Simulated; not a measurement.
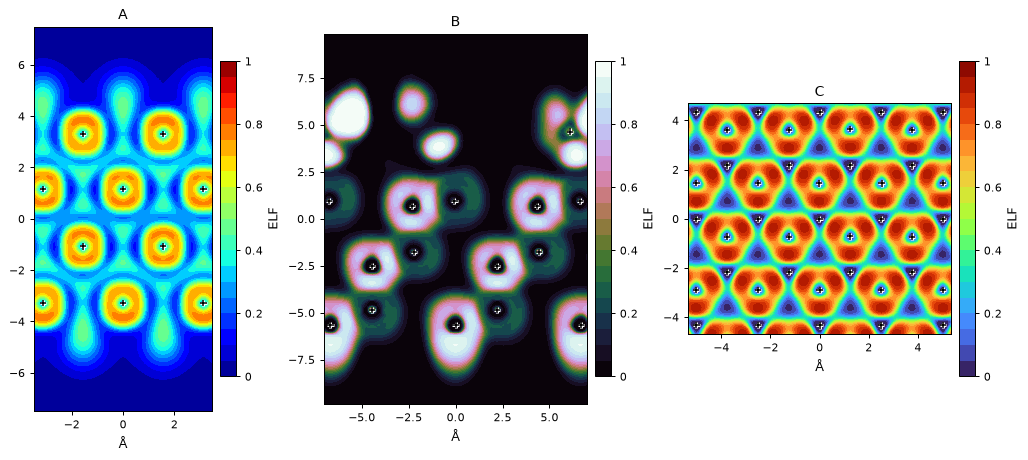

The electron localisation function of 3 systems, each on a plane through atoms (crosses mark nuclei in the plane).

These are results of DFT PBE+D3(BJ), scalar-relativistic, plane waves, PAW, not measurements.

System 1: Mo (slab), the (11̄0) plane of the calculation cell, a cut from vacuum to vacuum. Relaxed with some atoms held in place (force components of up to 0.5 eV/Å remain on those); computed without spin polarisation.

```
Mo
1.0
     5.42169    0.00000    0.00000
    -1.80723    5.11162    0.00000
     0.00000    0.00000   23.64019
Mo
16
Direct
  0.25000 0.25000 0.35956
  0.25000 0.75000 0.35956
  0.75000 0.25000 0.35956
  0.75000 0.75000 0.35956
  0.50000 0.50000 0.45319
  0.50000 0.00000 0.45319
  0.00000 0.50000 0.45319
  0.00000 0.00000 0.45319
  0.75000 0.75000 0.54726
  0.75000 0.25000 0.54726
  0.25000 0.75000 0.54726
  0.25000 0.25000 0.54726
  0.00000 0.00000 0.63791
  0.00000 0.50000 0.63791
  0.50000 0.00000 0.63791
  0.50000 0.50000 0.63791
```

System 2: B$_{16}$HN$_{16}$ (cell with a defect), the (111) plane of the calculation cell. Spin-polarised.

```
B N H
1.0
    -5.01223    2.89381    3.29488
     0.00000   -5.78762    3.29488
     5.01223    2.89381    3.29488
B N H
16 16 1
Direct
  0.24545 0.74749 0.00082
  0.49029 0.49190 0.99513
  0.74585 0.24703 0.00079
  0.00008 0.75183 0.25438
  0.99940 0.00100 0.00431
  0.23970 0.49183 0.24561
  0.49020 0.24130 0.24559
  0.73283 0.73446 0.48824
  0.75021 0.00167 0.25436
  0.00018 0.50070 0.50569
  0.24546 0.24707 0.50128
  0.49910 0.75193 0.75559
  0.49906 0.00177 0.50567
  0.75033 0.50072 0.75558
  0.99950 0.25066 0.75490
  0.24908 0.00112 0.75492
  0.57896 0.08040 0.33434
  0.83808 0.83969 0.33974
  0.07879 0.58056 0.33434
  0.33166 0.08409 0.58765
  0.32181 0.32342 0.32758
  0.58435 0.83970 0.59346
  0.83812 0.58601 0.59349
  0.08212 0.08373 0.83749
  0.08251 0.33329 0.58768
  0.33167 0.83388 0.83788
  0.57907 0.58067 0.83427
  0.83208 0.08388 0.08684
  0.83225 0.33325 0.83785
  0.08233 0.83374 0.08690
  0.32189 0.57385 0.07727
  0.57227 0.32353 0.07729
  0.59832 0.59997 0.35386
```

System 3: Ga$_{6}$SiP$_{6}$H$_{3}$ (slab), the (110) plane of the calculation cell, a cut from vacuum to vacuum. Relaxed with some atoms held in place (force components of up to 0.6 eV/Å remain on those).

```yaml
crystal:
  lattice:
    - [7.70157, 0.00000, 0.00000]
    - [-3.85079, 6.66976, 0.00000]
    - [0.00000, 0.00000, 28.23115]
  atoms:
    - { symbol: P, position: [0.50000, 0.00000, 0.28337] }
    - { symbol: P, position: [0.50000, 0.50000, 0.28337] }
    - { symbol: P, position: [0.00000, 0.00000, 0.28337] }
    - { symbol: P, position: [0.00000, 0.50000, 0.28337] }
    - { symbol: Ga, position: [0.16667, 0.83333, 0.31122] }
    - { symbol: Ga, position: [0.16667, 0.33333, 0.31122] }
    - { symbol: Ga, position: [0.66667, 0.83333, 0.31122] }
    - { symbol: Ga, position: [0.66667, 0.33333, 0.31122] }
    - { symbol: P, position: [0.66667, 0.83333, 0.39475] }
    - { symbol: P, position: [0.66667, 0.33333, 0.39475] }
    - { symbol: P, position: [0.16667, 0.83333, 0.39475] }
    - { symbol: P, position: [0.16667, 0.33333, 0.39475] }
    - { symbol: Ga, position: [0.33402, 0.66809, 0.42187] }
    - { symbol: Ga, position: [0.33401, 0.16599, 0.42232] }
    - { symbol: Ga, position: [0.83320, 0.66640, 0.42079] }
    - { symbol: Ga, position: [0.83206, 0.16613, 0.42173] }
    - { symbol: P, position: [0.83137, 0.66455, 0.50873] }
    - { symbol: P, position: [0.80407, 0.15244, 0.50845] }
    - { symbol: P, position: [0.34780, 0.69623, 0.50863] }
    - { symbol: P, position: [0.34579, 0.15127, 0.50995] }
    - { symbol: Ga, position: [0.48154, 0.49097, 0.51797] }
    - { symbol: Ga, position: [0.50254, 0.99977, 0.56725] }
    - { symbol: Ga, position: [0.00826, 0.49170, 0.51817] }
    - { symbol: Ga, position: [0.00549, 0.01435, 0.51815] }
    - { symbol: Si, position: [0.12022, 0.39112, 0.63770] }
    - { symbol: Si, position: [0.95833, 0.04243, 0.64845] }
    - { symbol: H, position: [0.31412, 0.46118, 0.61192] }
    - { symbol: H, position: [0.16245, 0.49594, 0.68455] }
    - { symbol: H, position: [0.99440, 0.45068, 0.60864] }
    - { symbol: H, position: [0.89698, 0.93416, 0.60175] }
    - { symbol: H, position: [0.77714, 0.96835, 0.67926] }
    - { symbol: H, position: [0.10422, 0.99281, 0.67091] }
```

Q: Match each panel to its system.

A: Panel A is system 1, Mo: the plane holds Mo. Mo–Mo (2.65 Å): the ELF is about 0.35 at the midpoint. Panel B is system 3, Ga$_{6}$SiP$_{6}$H$_{3}$: the plane holds P, Ga and Si. Ga–P (2.29 Å): the ELF peaks at about 0.90 in the valence shell of P, 0.9 Å from its nucleus, and is about 0.75 at the midpoint. Panel C is system 2, B$_{16}$HN$_{16}$: the plane holds B and N. B–N (1.44 Å): the ELF peaks at about 0.90 between the atoms (a polar covalent bond).

Cost: 3 timed runs behind this (PBE+D3(BJ) relaxation; inputs of 16 to 33 atoms) needed 78 s to 26 min of wall time each, on 2 to 4 threads of AMD EPYC 7R43 (Zen 3) or Arm Neoverse V2. Launch command of the longest: `dft run input.yaml --threads 4 --pin off --max-ram 10240MiB --backend cpu --events-out ev --progress --plain --runs-dir out`. The hosts were shared, so the times are rough. The program was a development build.
